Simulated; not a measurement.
**Geometry relaxation of Ge₈S (part 1 of 3)**

Ge₈S (slab, 9 atoms in the cell), computed with DFT PBEsol, scalar-relativistic, plane waves, PAW, no spin polarisation.

The structure derives from an entry of the Crystallography Open Database. The input holds or restrains some coordinates. It belongs to a series of runs on one base structure; here: S put at a hollow Ge-Ge-Ge site. Figures and captions count atoms from 1; the log counts them from 0 in places.

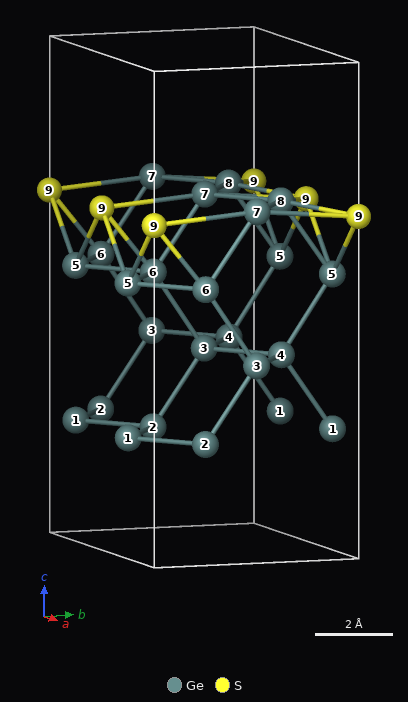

Figure 1. The input geometry (ball-and-stick view of the 2 × 1 repeat of the cell, with the vacuum cut short, seen slightly off an axis; atoms are numbered from 1 in the order of the input). An atom can appear more than once, as a periodic image.

### Input
```yaml
crystal:
  lattice:
    - [4.0133694111, 0.0, 0.0]
    - [0.0, 5.675761452, 0.0]
    - [0.0, 0.0, 25.0200541167]
  atoms:
    - { symbol: Ge, position: [0.5, 0.0, 0.3397274826] }
    - { symbol: Ge, position: [0.0, 0.25, 0.3397274826] }
    - { symbol: Ge, position: [0.0, 0.5, 0.4199305348] }
    - { symbol: Ge, position: [0.5, 0.75, 0.4199305348] }
    - { symbol: Ge, position: [0.5, -0.0011780456, 0.5024610389] }
    - { symbol: Ge, position: [0.0, 0.2511780456, 0.5024610389] }
    - { symbol: Ge, position: [0.0, 0.502785351, 0.5819181565] }
    - { symbol: Ge, position: [0.5, 0.747214649, 0.5819181565] }
    - { symbol: S, position: [0.0, -0.0009284503, 0.5723258511] }
basis:
  ecutwfc: 420
kpoints:
  mp_grid: { grid: [7, 5, 1] }
hamiltonian:
  xc: pbesol
scf:
  occupations: { method: gaussian, width: 0.1 }
output:
  forces: true
  eigenvalues: true
  write_density: true
  write_potential: true
  elf: true
  volumetric_format: npy
relax:
  adjacent_minimum: "off"
  f_tol: 0.03
  max_steps: 70
  constraints: [{ sites: [0, 1, 2, 3] }]
efield:
  axis: 3
  dipole_correction: true
  ramp_width: 0.04
```

Launched with:
```bash
dft run input.yaml --threads 2 --pin off --max-ram 5120MiB --backend cpu --events-out ev --progress --plain --runs-dir out
```

### Output
```
Engine: dft, x86_64-unknown-linux-gnu
Pseudopotentials: kind: paw
Pseudopotential: Ge, paw, valence charge 14, recommended cutoff 420 eV (normal), Ge.paw
Pseudopotential: S, paw, valence charge 6, recommended cutoff 420 eV (normal), S.paw
Functional definition: PBEsol
  exchange = pbesol_x
  correlation = pbesol_c
Crystal: 9 atoms, lattice volume = 569.930 Å³
Basis set: ecut = 420 eV, 11205 PW (Γ), exchange–correlation on 54×80×360 points (8 copies of the dense FFT grid, shifted against one another)
Bands: 71, of which v1, the nominal top of the filled ones, is band 59 counted from 1 (58 counted from 0)
Symmetry: 2 space group operations
Space group: Pm (ITA 6), of the structure as read, at distance tolerance 8.3e-5 Å
k-points: 12 of 35 (time reversal used)
Non-local potential: Ge, projectors of the file, l = 0: 2, l = 1: 2, l = 2: 3, l = 3: 1
Non-local potential: S, projectors of the file, l = 0: 2, l = 1: 2, l = 2: 2
PAW form: soft (Blöchl's): semilocal exchange-correlation on the pseudo side does not see the compensation charge
PAW frozen core: Ge, regenerated for the run's functional, and the local potential with it (the file was generated under x = pbe(κ = 0.804, μ = 0.2195149727645171), c = pbe(β = 0.06672455060314922))
PAW frozen core: S, regenerated for the run's functional, and the local potential with it (the file was generated under x = pbe(κ = 0.804, μ = 0.2195149727645171), c = pbe(β = 0.06672455060314922))
PAW one-centre angular grid: Ge, 590 points (default); XC on 64 Gauss nodes
PAW one-centre angular grid: S, 110 points (default); XC on 64 Gauss nodes
Initial density: superposition of atomic densities (neutral atoms: chi_scale 0, normalization atom), corrected by the library's trained network
Initial wavefunctions: pseudopotential atomic-orbital guess
Functional: x = pbesol(κ = 0.804, μ = 0.12345679012345678), c = pbesol(β = 0.046)
SCF iter   1: F=—  HF=-34908.006902 eV  |F-HF|=—  |Δ(HF+E_count)|=         —  Δρ=2.78e-3  dr2=2.31e-1  ethr=1.77e-3  p=0.038 e·Å  D=1.22e-2 V/Å  ΔV_dip=-0.30 eV  dr2_dipole=5.57e-2  V_vac-E_F(+/−)=4.43/4.73 eV  ⟨swp⟩=7.2  Hψ=3300  notcnv=0  defer=5
efield: sawtooth ramp at fractional position 0.9408 (placed from the atoms, in the widest stretch of the axis that holds none; the zero of the levels goes with the place), width 0.0400; the density the first Hamiltonian is built on has a dipole p = 0.038 e·Å; the dipole correction subtracts the counter field D = 1.22e-2 V/Å, which shifts the + side's vacuum level by -0.30 eV against the − side's; the planar-averaged density in the ramp window peaks in size at 6.1e-6 e/Å³
preconditioner: auto → LDOS  [metal: Δε(μ)=0.088 eV  Ē_g=21.284 eV  σ=0.100 eV  W_gap=0.44  n_scr=96 (ndim 8)  ℏωp=16.9 eV  f_vac=0.622  D(μ)=5.77/eV (n_scr^D=24)  β→1.0]
SCF iter   2: F=—  HF=-34907.987556 eV  |F-HF|=—  |Δ(HF+E_count)|=   1.93e-2  Δρ=1.24e-3  dr2=1.60e-2  ethr=1.96e-4  p=0.032 e·Å  D=1.03e-2 V/Å  ΔV_dip=-0.26 eV  dr2_dipole=1.50e-3  V_vac-E_F(+/−)=4.49/4.75 eV  ⟨swp⟩=2.0  Hψ=1211  notcnv=0  defer=42
SCF iter   3: F=—  HF=-34907.985614 eV  |F-HF|=—  |Δ(HF+E_count)|=   1.94e-3  Δρ=5.52e-4  dr2=4.52e-3  ethr=1.36e-5  p=0.029 e·Å  D=9.21e-3 V/Å  ΔV_dip=-0.23 eV  dr2_dipole=5.33e-4  V_vac-E_F(+/−)=4.51/4.74 eV  ⟨swp⟩=2.5  Hψ=1558  notcnv=0  defer=42
SCF iter   4: F=—  HF=-34907.984763 eV  |F-HF|=—  |Δ(HF+E_count)|=   8.51e-4  Δρ=1.33e-4  dr2=3.36e-4  ethr=3.83e-6  p=0.030 e·Å  D=9.38e-3 V/Å  ΔV_dip=-0.23 eV  dr2_dipole=3.43e-5  V_vac-E_F(+/−)=4.49/4.73 eV  ⟨swp⟩=2.6  Hψ=1557  notcnv=0  defer=41
SCF iter   5: F=—  HF=-34907.984749 eV  |F-HF|=—  |Δ(HF+E_count)|=   1.41e-5  Δρ=5.08e-5  dr2=2.55e-5  ethr=2.84e-7  p=0.029 e·Å  D=9.28e-3 V/Å  ΔV_dip=-0.23 eV  dr2_dipole=9.29e-7  V_vac-E_F(+/−)=4.49/4.73 eV  ⟨swp⟩=2.0  Hψ=1492  notcnv=0  defer=38
SCF iter   6: F=-34907.984743 eV  HF=-34907.984748 eV  |F-HF|=4.94e-6  |Δ(HF+E_count)|=   6.39e-7  Δρ=1.87e-5  dr2=6.64e-6  ethr=1.91e-8  p=0.029 e·Å  D=9.25e-3 V/Å  ΔV_dip=-0.23 eV  dr2_dipole=1.05e-6  V_vac-E_F(+/−)=4.49/4.72 eV  ⟨swp⟩=19.8  Hψ=9367  notcnv=0
SCF 1 converged in 6 iterations: F = -34907.984743 eV  dr2 = 6.64e-6
  greatest PAW one-centre occupation: 0.998 electrons in one spin orbital (limit 2), on the Ge atom at site 7 (counted from 0), in its partial waves of l = 2
relax step   1: F+E_penalty+E_count = -34907.98474312 eV  Δ(F+E_penalty+E_count) = +0.000e0 eV  max|allowed force component| = 2.780e0 eV/Å  Δτ_max = 0.0000 Å  (6 SCF iters, dr2 threshold 2.25e-5 eV, accepted)
Initial density: handed on by an earlier stage of this run
Initial wavefunctions: those handed on with the density
iter 1 solved again at ethr=5.38e-5 eV; its pass at ethr=3.10e-3 eV (dr2=6.34e-2 eV) is discarded
SCF iter   1: F=—  HF=-34908.560665 eV  |F-HF|=—  |Δ(HF+E_count)|=         —  Δρ=3.19e-3  dr2=1.04e-1  ethr=5.38e-5  p=0.029 e·Å  D=9.25e-3 V/Å  ΔV_dip=-0.23 eV  dr2_dipole=2.06e-2  V_vac-E_F(+/−)=4.49/4.72 eV  ⟨swp⟩=2.0  Hψ=2804  notcnv=0  defer=46
efield: sawtooth ramp at fractional position 0.9408 (handed on by an earlier solve), width 0.0400; the density the first Hamiltonian is built on has a dipole p = 0.029 e·Å; the dipole correction subtracts the counter field D = 9.25e-3 V/Å, which shifts the + side's vacuum level by -0.23 eV against the − side's; the planar-averaged density in the ramp window peaks in size at 1.3e-5 e/Å³
eigensolver tolerance schedule calibrated: the retry pair's looser diagonalisation under-reported the residual by θ = 0.39 (0.22/decade); ethr = c·dr2/N_el runs at the constant in force after the calibration composes with the one it found (an armed cap, an earlier calibration), c = 2.0e-2
preconditioner: auto → LDOS  [metal: Δε(μ)=0.053 eV  Ē_g=21.256 eV  σ=0.100 eV  W_gap=0.29  n_scr=96 (ndim 8)  ℏωp=16.9 eV  f_vac=0.617  D(μ)=7.60/eV (n_scr^D=30)  β→1.0]
SCF iter   2: F=—  HF=-34908.548631 eV  |F-HF|=—  |Δ(HF+E_count)|=   1.20e-2  Δρ=9.69e-4  dr2=9.34e-3  ethr=1.79e-5  p=0.021 e·Å  D=6.74e-3 V/Å  ΔV_dip=-0.17 eV  dr2_dipole=8.42e-6  V_vac-E_F(+/−)=4.52/4.68 eV  ⟨swp⟩=2.2  Hψ=1150  notcnv=0  defer=46
SCF iter   3: F=—  HF=-34908.548381 eV  |F-HF|=—  |Δ(HF+E_count)|=   2.51e-4  Δρ=5.51e-4  dr2=3.79e-3  ethr=1.61e-6  p=0.024 e·Å  D=7.53e-3 V/Å  ΔV_dip=-0.19 eV  dr2_dipole=2.17e-4  V_vac-E_F(+/−)=4.49/4.68 eV  ⟨swp⟩=3.0  Hψ=1641  notcnv=0  defer=46
SCF iter   4: F=—  HF=-34908.547403 eV  |F-HF|=—  |Δ(HF+E_count)|=   9.78e-4  Δρ=1.36e-4  dr2=2.93e-4  ethr=6.53e-7  p=0.022 e·Å  D=6.97e-3 V/Å  ΔV_dip=-0.17 eV  dr2_dipole=2.00e-5  V_vac-E_F(+/−)=4.50/4.68 eV  ⟨swp⟩=2.0  Hψ=1550  notcnv=0  defer=47
SCF iter   5: F=-34908.547346 eV  HF=-34908.547379 eV  |F-HF|=3.28e-5  |Δ(HF+E_count)|=   2.40e-5  Δρ=5.29e-5  dr2=3.26e-5  ethr=1.72e-8  p=0.021 e·Å  D=6.76e-3 V/Å  ΔV_dip=-0.17 eV  dr2_dipole=2.11e-6  V_vac-E_F(+/−)=4.51/4.67 eV  ⟨swp⟩=20.1  Hψ=8674  notcnv=0
SCF 2 converged in 5 iterations: F = -34908.547346 eV  dr2 = 3.26e-5
[... from here on the iterations of each SCF are left out, up to the last one ...]
relax step   2: F+E_penalty+E_count = -34908.54734572 eV  Δ(F+E_penalty+E_count) = -5.626e-1 eV  max|allowed force component| = 1.910e0 eV/Å  Δτ_max = 0.1946 Å  (5 SCF iters, dr2 threshold 1.00e-4 eV, accepted)
efield: sawtooth ramp at fractional position 0.9408 (handed on by an earlier solve), width 0.0400; the density the first Hamiltonian is built on has a dipole p = 0.021 e·Å; the dipole correction subtracts the counter field D = 6.76e-3 V/Å, which shifts the + side's vacuum level by -0.17 eV against the − side's; the planar-averaged density in the ramp window peaks in size at 7.7e-6 e/Å³
preconditioner: auto → LDOS  [metal: Δε(μ)=0.077 eV  Ē_g=21.240 eV  σ=0.100 eV  W_gap=0.41  n_scr=96 (ndim 8)  ℏωp=16.9 eV  f_vac=0.615  D(μ)=6.72/eV (n_scr^D=24)  β→1.0]
SCF 3 converged in 5 iterations: F = -34908.954139 eV  dr2 = 2.79e-5
relax step   3: F+E_penalty+E_count = -34908.95413941 eV  Δ(F+E_penalty+E_count) = -4.068e-1 eV  max|allowed force component| = 1.464e0 eV/Å  Δτ_max = 0.1984 Å  (5 SCF iters, dr2 threshold 1.00e-4 eV, accepted)
efield: sawtooth ramp at fractional position 0.9408 (handed on by an earlier solve), width 0.0400; the density the first Hamiltonian is built on has a dipole p = 0.013 e·Å; the dipole correction subtracts the counter field D = 3.98e-3 V/Å, which shifts the + side's vacuum level by -0.10 eV against the − side's; the planar-averaged density in the ramp window peaks in size at 6.6e-6 e/Å³
preconditioner: auto → LDOS  [metal: Δε(μ)=0.067 eV  Ē_g=21.227 eV  σ=0.100 eV  W_gap=0.36  n_scr=96 (ndim 8)  ℏωp=16.9 eV  f_vac=0.612  D(μ)=6.27/eV (n_scr^D=24)  β→1.0]
SCF 4 converged in 5 iterations: F = -34909.257416 eV  dr2 = 1.46e-5
relax step   4: F+E_penalty+E_count = -34909.25741597 eV  Δ(F+E_penalty+E_count) = -3.033e-1 eV  max|allowed force component| = 1.181e0 eV/Å  Δτ_max = 0.1937 Å  (5 SCF iters, dr2 threshold 1.00e-4 eV, accepted)
efield: sawtooth ramp at fractional position 0.9408 (handed on by an earlier solve), width 0.0400; the density the first Hamiltonian is built on has a dipole p = -0.002 e·Å; the dipole correction subtracts the counter field D = -5.40e-4 V/Å, which shifts the + side's vacuum level by +0.01 eV against the − side's; the planar-averaged density in the ramp window peaks in size at 1.0e-5 e/Å³
preconditioner: auto → LDOS  [metal: Δε(μ)=0.049 eV  Ē_g=21.223 eV  σ=0.100 eV  W_gap=0.27  n_scr=96 (ndim 8)  ℏωp=16.9 eV  f_vac=0.610  D(μ)=6.79/eV (n_scr^D=24)  β→1.0]
SCF 5 converged in 5 iterations: F = -34909.505602 eV  dr2 = 1.43e-5
relax step   5: F+E_penalty+E_count = -34909.50560242 eV  Δ(F+E_penalty+E_count) = -2.482e-1 eV  max|allowed force component| = 1.019e0 eV/Å  Δτ_max = 0.1950 Å  (5 SCF iters, dr2 threshold 1.00e-4 eV, accepted)
efield: sawtooth ramp at fractional position 0.9408 (handed on by an earlier solve), width 0.0400; the density the first Hamiltonian is built on has a dipole p = -0.024 e·Å; the dipole correction subtracts the counter field D = -7.49e-3 V/Å, which shifts the + side's vacuum level by +0.19 eV against the − side's; the planar-averaged density in the ramp window peaks in size at 1.2e-5 e/Å³
preconditioner: auto → LDOS  [metal: Δε(μ)=0.012 eV  Ē_g=21.227 eV  σ=0.100 eV  W_gap=0.07  n_scr=96 (ndim 8)  ℏωp=16.9 eV  f_vac=0.606  D(μ)=8.08/eV (n_scr^D=36)  β→1.0]
SCF 6 converged in 5 iterations: F = -34909.711424 eV  dr2 = 2.15e-5
relax step   6: F+E_penalty+E_count = -34909.71142412 eV  Δ(F+E_penalty+E_count) = -2.058e-1 eV  max|allowed force component| = 6.964e-1 eV/Å  Δτ_max = 0.1950 Å  (5 SCF iters, dr2 threshold 1.00e-4 eV, accepted)
efield: sawtooth ramp at fractional position 0.9408 (handed on by an earlier solve), width 0.0400; the density the first Hamiltonian is built on has a dipole p = -0.046 e·Å; the dipole correction subtracts the counter field D = -1.45e-2 V/Å, which shifts the + side's vacuum level by +0.36 eV against the − side's; the planar-averaged density in the ramp window peaks in size at 9.6e-6 e/Å³
preconditioner: auto → LDOS  [metal: Δε(μ)=0.031 eV  Ē_g=21.217 eV  σ=0.100 eV  W_gap=0.17  n_scr=96 (ndim 8)  ℏωp=16.9 eV  f_vac=0.602  D(μ)=8.08/eV (n_scr^D=36)  β→1.0]
SCF 7 converged in 5 iterations: F = -34909.871625 eV  dr2 = 8.93e-5
relax step   7: F+E_penalty+E_count = -34909.87162468 eV  Δ(F+E_penalty+E_count) = -1.602e-1 eV  max|allowed force component| = 3.685e-1 eV/Å  Δτ_max = 0.1918 Å  (5 SCF iters, dr2 threshold 1.00e-4 eV, accepted)
efield: sawtooth ramp at fractional position 0.9408 (handed on by an earlier solve), width 0.0400; the density the first Hamiltonian is built on has a dipole p = -0.046 e·Å; the dipole correction subtracts the counter field D = -1.45e-2 V/Å, which shifts the + side's vacuum level by +0.36 eV against the − side's; the planar-averaged density in the ramp window peaks in size at 5.8e-6 e/Å³
preconditioner: auto → LDOS  [metal: Δε(μ)=0.010 eV  Ē_g=21.201 eV  σ=0.100 eV  W_gap=0.06  n_scr=96 (ndim 8)  ℏωp=16.9 eV  f_vac=0.597  D(μ)=7.98/eV (n_scr^D=36)  β→1.0]
SCF 8 converged in 7 iterations: F = -34910.004800 eV  dr2 = 5.41e-6
  Residual-converged pass: ⟨swp⟩=1.0  Hψ=900  notcnv=0  max |occ|·‖R‖ = 6.8e-9 eV (tolerance 1.0e-8 eV)  dr2=5.41e-6  dr2_onsite=4.39e-8  max |Δocc| = 1.1e-10
relax step   8: F+E_penalty+E_count = -34910.00480018 eV  Δ(F+E_penalty+E_count) = -1.332e-1 eV  max|allowed force component| = 2.618e-1 eV/Å  Δτ_max = 0.2000 Å  (7 SCF iters, dr2 threshold 3.80e-5 eV, accepted)
efield: sawtooth ramp at fractional position 0.9408 (handed on by an earlier solve), width 0.0400; the density the first Hamiltonian is built on has a dipole p = -0.026 e·Å; the dipole correction subtracts the counter field D = -8.12e-3 V/Å, which shifts the + side's vacuum level by +0.20 eV against the − side's; the planar-averaged density in the ramp window peaks in size at 5.3e-6 e/Å³
preconditioner: auto → LDOS  [metal: Δε(μ)=0.003 eV  Ē_g=21.129 eV  σ=0.100 eV  W_gap=0.02  n_scr=96 (ndim 8)  ℏωp=16.9 eV  f_vac=0.592  D(μ)=8.17/eV (n_scr^D=36)  β→1.0]
SCF 9 converged in 6 iterations: F = -34910.041700 eV  dr2 = 1.72e-5
```

Cost: the PBEsol relaxation behind this (9 atoms in its input) took 1.7 min (wall time) on 2 threads of AMD EPYC 9R45 (Zen 5), with a peak memory of 1.1 GiB. The host was shared, so the time is rough. The program was a development build.
